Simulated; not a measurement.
# Geometry relaxation, with input and output: Mo3HS6 (part 2 of 2)

The same run, continued: Mo3HS6 (slab, 10 atoms in the cell); DFT PBEsol, scalar-relativistic, plane waves, PAW, no spin polarisation; cutoff 420 eV, 10×5×1 k-mesh, Gaussian smearing of 0.1 eV. The structure derives from an entry of the Crystallography Open Database. The input holds or restrains some coordinates. It belongs to a series of runs on one base structure; here: H over the place (0/6, 3/6) of the surface cell, its height relaxed.

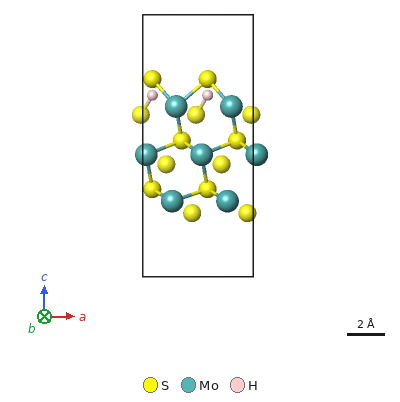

**Figure 1.** The geometry at step 3 of the log (ball-and-stick view of the 2 × 1 repeat of the cell, with the vacuum cut short, along the b axis).

```
WARN: The output density's exchange-correlation potential varies sharply where the density is thin. Do not read a vacuum level from v_tot or v_xc, or from such a field of the output density. On a cell that repeats whose density bears no net charge and no dipole along the vacuum's axis use v_es (v_loc + v_h of the components); under efield.dipole_correction with no amplitude use v_es + v_field, which holds any external_charges[].barrier, or the levels of the report's work_function block, which leave it out; under a non-zero efield.amplitude the vacuum is tilted and has no level; on a cell that repeats and bears such a dipole with no correction it is tilted too, and efield.dipole_correction with no amplitude gives each side of its ramp a level where efield: is served; in a cell that repeats whose density bears a net charge (total_charge, or a fill off its count) it is curved and has none; of a slab under crystal.periodic whose density bears no net charge use v_es, which has a level on each side, short of where the two are joined; of another it falls or rises all the way out and has none; of a slab beside external_charges read slab_vacuum_level instead, which it has where they leave it neutral. The grid or the basis barely resolves most such structure, and the values can differ between equally converged runs; as a rule a tighter scf.convergence.dr2_threshold does not remove it. Where the density itself ripples (under the LDA too) a higher basis.ecutwfc lessens it. The files hold the spikes' plane waves up to the density's cutoff. Files: v_tot_of_output_density and the like, and their columns of v_z.tsv (output.write_potential); v_xc_of_output_density and the like, and their columns of v_comp_z.tsv (output.write_potential_components). Measured: with its Gaussian average of σ = 0.25 Å subtracted twice, the exchange-correlation potential is over 0.1 eV at 17 of the grid points where the equally averaged density (valence and model cores) is under 1e-3 e/Å³, and 0.130 eV at the most among them, at an averaged density of 3.5e-4 e/Å³. The input density's (outcome.potential() and, of a run that writes arrays, v_tot and v_xc) is over 0.1 eV, so measured, at 17 points of its own thin density, 0.129 eV at the most. See output.write_potential in the manual, Limitations
SCF converged after 4 iterations
Free energy (F): -20020.807278 eV
Harris-Foulkes:  -20020.807278 eV  (|F-HF|=4.73e-8)
Internal energy: -20020.797752 eV  (E = F + TS)
E sigma→0 (E₀):  -20020.802515 eV
Entropy (-TS):   -0.009526 eV (-0.953 meV/atom)
Fermi energy:    0.223317 eV
Dipole field:    D = -0.011718 V/Å  (p = -0.031901 e·Å, saw-weighted, corrected)
Work function:   Φ+ = 5.2471 eV   Φ− = 4.9465 eV
Levels:          The Fermi level and band energies are counted from a zero that moves with the ramp; work functions are not
--- Per-component energies (eV) ---
  E_band       = -1303.508492
  E_kinetic    = 1979.707753
  E_local      = -64867.931331  (includes V_loc(G=0)·N_el)
  E_nonlocal   = 608.834535
  E_hartree    = 31330.731313
  E_xc         = -1131.267149
  E_vxc        = -1219.064917  (∫ρ·V_xc dr)
  E_paw        = -12937.269071  (= ΣΔE_a)
  E_vpaw       = -466.249775  (= ΣTr[D̂ρ^β])
  E_aug_tail   = -0.000954  (compensation charges beyond the density's cutoff)
  E_efield     = 0.000187  (sawtooth field / dipole correction)
  E_vefield    = -0.274735  (∫n·V_field dr)
  E_ewald      = 24995.397371
  E_core_change = 0.999594  (= ΣΔE_core)
  E_smearing   = -0.009526  (= −TS)
  E_closure    = 0.000000  (closes the sum)
  Σ components = -20020.807278   (vs F -20020.807278, Δ=0.00e0)
--- Forces (eV/Å), atoms counted from 1 ---
  atom   1  S      0.08889808     1.55145297    -0.56498913
  atom   2  Mo    -0.05290987    -2.92005565     2.70342328
  atom   3  S     -0.09466469     0.76506584    -1.02413061
  atom   4  S      0.09768175     0.15697909    -1.27814132
  atom   5  Mo     0.05225048     0.67723546    -0.22881897
  atom   6  S      0.18064702     0.34884472    -0.16595143
  atom   7  S     -0.45725644    -1.04307273     0.55375826
  atom   8  Mo    -0.02738175     0.63250068     0.18224319
  atom   9  S      0.17497856    -0.06357018    -0.17803518
  atom  10  H      0.03770864    -0.10528129     0.00069225
  max |Σ_I F_I| component: 9.89e-5 eV/Å
--- Band table (eV; the first three rows and the last of 26) ---
  k-point 0: bands = ["-61.3264", "-61.0625", "-61.0049", "-35.6152", "-35.4024", "-35.3703", "-35.3309", "-35.2824", "-35.1569", "-35.1105", "-35.0780", "-35.0142", "-15.1827", "-14.2252", "-13.3227", "-13.1470", "-12.4611", "-12.1047", "-7.5260", "-6.4152", "-5.8755", "-5.5565", "-4.8277", "-4.1878", "-3.7115", "-3.6291", "-3.5088", "-3.4984", "-3.1284", "-2.5349", "-2.4163", "-1.9107", "-1.7776", "-1.5928", "-1.4137", "-1.1511", "-0.9237", "-0.6571", "-0.6068", "-0.2146", "0.3618", "0.4788", "1.3115", "1.6240", "1.9471", "2.2460", "2.4188", "2.9613", "3.4961", "3.6817"]
  k-point 1: bands = ["-61.3264", "-61.0625", "-61.0049", "-35.6152", "-35.4024", "-35.3703", "-35.3309", "-35.2824", "-35.1569", "-35.1105", "-35.0780", "-35.0142", "-15.1526", "-14.1643", "-13.3107", "-13.2425", "-12.4738", "-12.1738", "-7.5072", "-6.2439", "-5.9690", "-5.3881", "-4.7529", "-4.1474", "-3.7904", "-3.6210", "-3.6050", "-3.4782", "-3.1125", "-2.6384", "-2.4096", "-2.0167", "-1.8832", "-1.7663", "-1.4327", "-1.0367", "-0.8786", "-0.6828", "-0.5191", "-0.1934", "0.3114", "0.5246", "1.3135", "1.5807", "1.9134", "2.1756", "2.3565", "2.9784", "3.6067", "3.7773"]
  k-point 2: bands = ["-61.3264", "-61.0625", "-61.0049", "-35.6152", "-35.4025", "-35.3703", "-35.3309", "-35.2824", "-35.1570", "-35.1105", "-35.0780", "-35.0142", "-15.1024", "-14.0076", "-13.5373", "-13.1973", "-12.4896", "-12.2998", "-7.4852", "-6.2359", "-5.6046", "-5.1810", "-4.6849", "-4.2566", "-3.9280", "-3.7368", "-3.6055", "-3.4357", "-3.0864", "-2.8662", "-2.3859", "-2.2629", "-1.8700", "-1.8091", "-1.4504", "-1.1238", "-0.8455", "-0.7232", "-0.4119", "-0.0531", "0.2381", "0.5814", "1.2682", "1.5193", "1.8640", "2.0317", "2.2882", "3.0436", "3.7655", "3.8252"]
  k-point 25: bands = ["-61.3012", "-61.0338", "-60.9844", "-35.6691", "-35.5803", "-35.4361", "-35.3671", "-35.3090", "-35.2743", "-35.1651", "-35.1537", "-35.1145", "-14.1268", "-12.9917", "-12.7089", "-12.4885", "-11.7842", "-11.6026", "-7.7920", "-6.3966", "-6.1750", "-5.5124", "-5.2421", "-4.7256", "-4.6146", "-4.4925", "-4.1225", "-4.0162", "-3.7472", "-3.6111", "-3.2473", "-2.9842", "-2.8637", "-2.6291", "-2.0907", "-1.6558", "-1.2119", "-0.4135", "-0.0807", "0.5520", "0.8314", "1.4968", "1.7936", "1.9570", "2.1885", "2.3327", "2.4616", "2.9196", "3.9707", "4.3495"]
--- Relaxed structure (4 steps of the walk, 4 accepted, 0 SCFs on fresh bases) ---
  F+E_penalty+E_count = -20020.80727811 eV   max|allowed force component| = 6.922e-4 eV/Å
  atoms:
    - { symbol: S, position: [0.8927216587, 0.7854433174, 0.3312576919] }
    - { symbol: Mo, position: [0.532155393, 0.0643107859, 0.3568487551] }
    - { symbol: S, position: [0.17158912720000002, 0.3431782543, 0.38243981819999995] }
    - { symbol: S, position: [0.4248770516, 0.8497541031999999, 0.4354374435999999] }
    - { symbol: Mo, position: [0.0634283179, 0.12684293149999998, 0.45603511569999994] }
    - { symbol: S, position: [0.7047428114999998, 0.40946541239999995, 0.48619708939999995] }
    - { symbol: S, position: [0.9628665561, 0.9257405525999999, 0.5411345583] }
    - { symbol: Mo, position: [0.6028601598, 0.20572210299999996, 0.5588565878] }
    - { symbol: S, position: [0.17301608779999997, 0.34603811279999996, 0.6172031673] }
    - { symbol: H, position: [0.17301608779999994, 0.8460381127999999, 0.5828857628728563] }
```

Trajectory as extended XYZ (Å, eV, eV/Å), 4 frames, from step=1 to step=4
```
10
Lattice="3.1204 0.0000 0.0000 -1.5602 6.1523 0.0000 0.0000 0.0000 25.6598" Properties=species:S:1:pos:R:3:forces:R:3 step=1 energy=-20020.79051
S     1.5602    4.8323    8.5000    0.0869   1.5577  -0.5678
Mo    1.5602    0.3957    9.1567   -0.0476  -2.9347   2.7103
S     0.0000    2.1113    9.8133   -0.0932   0.7766  -1.0326
S     0.0000    5.2280   11.1732    0.0967   0.1517  -1.3021
Mo    0.0000    0.7804   11.7018    0.0663   0.6408  -0.1905
S     1.5602    2.5192   12.4757    0.1731   0.3534  -0.1646
S     1.5602    5.6955   13.8854   -0.8805  -0.7813  -0.0597
Mo    1.5602    1.2657   14.3401   -0.0139   0.7351   0.2133
S     0.0000    2.1289   15.8373    0.1855  -0.0700  -0.1893
H    -0.7801    5.2051   14.8973    0.4270  -0.4294   0.5834
10
Lattice="3.1204 0.0000 0.0000 -1.5602 6.1523 0.0000 0.0000 0.0000 25.6598" Properties=species:S:1:pos:R:3:forces:R:3 step=2 energy=-20020.80237
S     1.5602    4.8323    8.5000    0.0878   1.5549  -0.5664
Mo    1.5602    0.3957    9.1567   -0.0500  -2.9283   2.7069
S     0.0000    2.1113    9.8133   -0.0939   0.7714  -1.0285
S     0.0000    5.2280   11.1732    0.0973   0.1539  -1.2913
Mo    0.0000    0.7804   11.7018    0.0599   0.6576  -0.2072
S     1.5602    2.5192   12.4757    0.1766   0.3512  -0.1652
S     1.5602    5.6955   13.8854   -0.6743  -0.9094   0.2321
Mo    1.5602    1.2657   14.3401   -0.0196   0.6900   0.1980
S     0.0000    2.1289   15.8373    0.1809  -0.0682  -0.1849
H    -0.7801    5.2051   14.9241    0.2351  -0.2728   0.3063
10
Lattice="3.1204 0.0000 0.0000 -1.5602 6.1523 0.0000 0.0000 0.0000 25.6598" Properties=species:S:1:pos:R:3:forces:R:3 step=3 energy=-20020.80725
S     1.5602    4.8323    8.5000    0.0888   1.5517  -0.5651
Mo    1.5602    0.3957    9.1567   -0.0527  -2.9206   2.7036
S     0.0000    2.1113    9.8133   -0.0946   0.7654  -1.0244
S     0.0000    5.2280   11.1732    0.0976   0.1567  -1.2791
Mo    0.0000    0.7804   11.7018    0.0528   0.6760  -0.2275
S     1.5602    2.5192   12.4757    0.1804   0.3490  -0.1658
S     1.5602    5.6955   13.8854   -0.4708  -1.0347   0.5332
Mo    1.5602    1.2657   14.3401   -0.0269   0.6364   0.1833
S     0.0000    2.1289   15.8373    0.1755  -0.0640  -0.1786
H    -0.7801    5.2051   14.9545    0.0499  -0.1159   0.0203
10
Lattice="3.1204 0.0000 0.0000 -1.5602 6.1523 0.0000 0.0000 0.0000 25.6598" Properties=species:S:1:pos:R:3:forces:R:3 step=4 energy=-20020.80728
S     1.5602    4.8323    8.5000    0.0889   1.5515  -0.5650
Mo    1.5602    0.3957    9.1567   -0.0529  -2.9201   2.7034
S     0.0000    2.1113    9.8133   -0.0947   0.7651  -1.0241
S     0.0000    5.2280   11.1732    0.0977   0.1570  -1.2781
Mo    0.0000    0.7804   11.7018    0.0522   0.6772  -0.2288
S     1.5602    2.5192   12.4757    0.1806   0.3488  -0.1660
S     1.5602    5.6955   13.8854   -0.4573  -1.0431   0.5538
Mo    1.5602    1.2657   14.3401   -0.0274   0.6325   0.1822
S     0.0000    2.1289   15.8373    0.1750  -0.0636  -0.1780
H    -0.7801    5.2051   14.9567    0.0377  -0.1053   0.0007
```

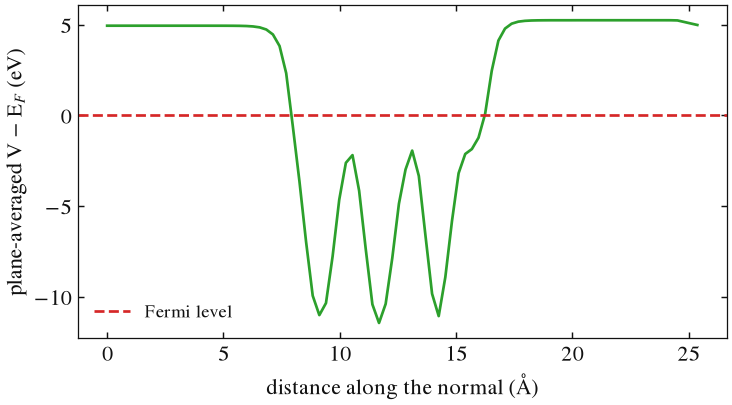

**Figure 2.** Plane average of the electrostatic potential energy of an electron across the cell, from the Fermi level. The vacuum level lies 5.25 eV above the Fermi level on the upper side and 4.95 eV on the lower.

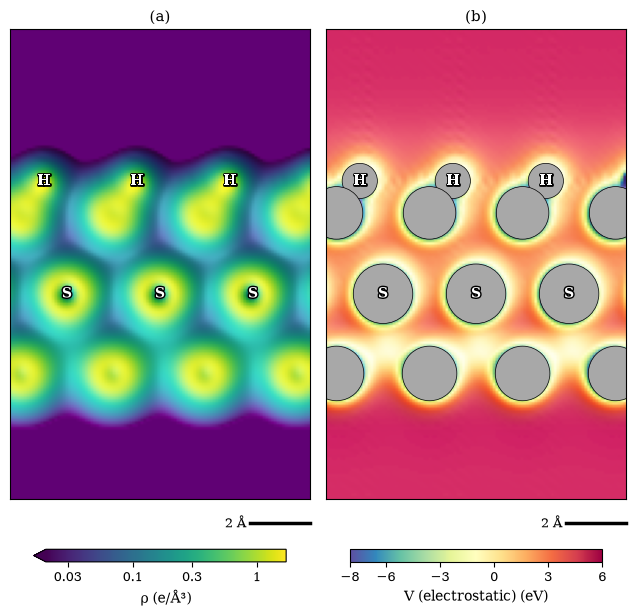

**Figure 3.** (a) valence pseudo-density; (b) electrostatic potential energy of an electron on the (010) plane of the calculation cell, a cut from vacuum to vacuum. Grey discs, where drawn, cover atomic cores. The density dies away to nearly zero in the vacuum. The plotted fields are those of the smooth pseudo-waves, so they aren't physical inside the PAW spheres.

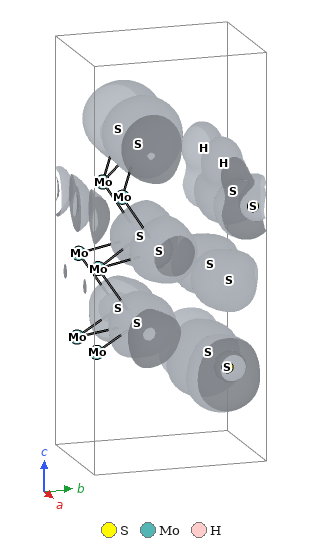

**Figure 4.** Isosurface of the electron localisation function at 0.7 (grey), seen slightly off an axis. Only the valence region is drawn (cores and ρ < 0.01 e/Å³ removed). Sticks mark near contacts. Values along some short contacts: S–H (1.41 Å): the ELF climbs to about 1 towards the hydrogen, as it does in any bond to H (a covalent bond by its length). Mo–S (2.25 Å): the ELF is about 0.45 at the midpoint.

This output came from the following input.

Input
```yaml
crystal:
  lattice:
    - [3.1204068985, 0.0, 0.0]
    - [-1.5602034492, 6.1523257957, 0.0]
    - [0.0, 0.0, 25.6597815141]
  atoms:
    - { symbol: S, position: [0.8927216587, 0.7854433174, 0.3312576919] }
    - { symbol: Mo, position: [0.532155393, 0.0643107859, 0.3568487551] }
    - { symbol: S, position: [0.1715891272, 0.3431782543, 0.3824398182] }
    - { symbol: S, position: [0.4248770516, 0.8497541032, 0.4354374436] }
    - { symbol: Mo, position: [0.0634283179, 0.1268429315, 0.4560351157] }
    - { symbol: S, position: [0.7047428115, 0.4094654124, 0.4861970894] }
    - { symbol: S, position: [0.9628665561, 0.9257405526, 0.5411345583] }
    - { symbol: Mo, position: [0.6028601598, 0.205722103, 0.5588565878] }
    - { symbol: S, position: [0.1730160878, 0.3460381128, 0.6172031673] }
    - { symbol: H, position: [0.1730160878, 0.8460381128, 0.5805699637] }
basis:
  ecutwfc: 420
kpoints:
  mp_grid: { grid: [10, 5, 1] }
hamiltonian:
  xc: pbesol
scf:
  occupations: { method: gaussian, width: 0.1 }
output:
  forces: true
  eigenvalues: true
  write_density: true
  write_potential: true
  elf: true
  volumetric_format: npy
relax:
  adjacent_minimum: "off"
  f_tol: 0.02
  max_steps: 25
  constraints: [{ sites: [0, 1, 2, 3, 4, 5, 6, 7, 8] }, { site: 9, fix: xy }]
efield:
  axis: 3
  dipole_correction: true
  ramp_width: 0.04
```

Launch command:
```bash
dft run input.yaml --threads 4 --pin off --max-ram 10240MiB --backend cpu --events-out ev --progress --plain --runs-dir out
```

Key numbers

- outcome: converged under the restraints of the input
- electrons treated: 79
- free energy: −20020.8073 eV
- work function, top face: 5.25 eV
- work function, bottom face: 4.95 eV
- Fermi energy: 0.223 eV
- gap on the k-point mesh: none (metallic)
- final volume: 492.61 Å³
- work function (upper face): 5.25 eV
- largest force (length of the vector) at the end, held atoms and coordinates included: 3.980 eV/Å
- hardware: 4 threads of Intel Xeon @ 2.50GHz (Skylake/Cascade Lake), 32 GiB of memory available, shared host
- wall time: 59 s (CPU time 3.9 min)
- peak memory: 1.2 GiB

Warnings of the run: the exchange-correlation potential is rough where the density is thin. The cell holds an odd number of electrons but the run has no spin polarisation.
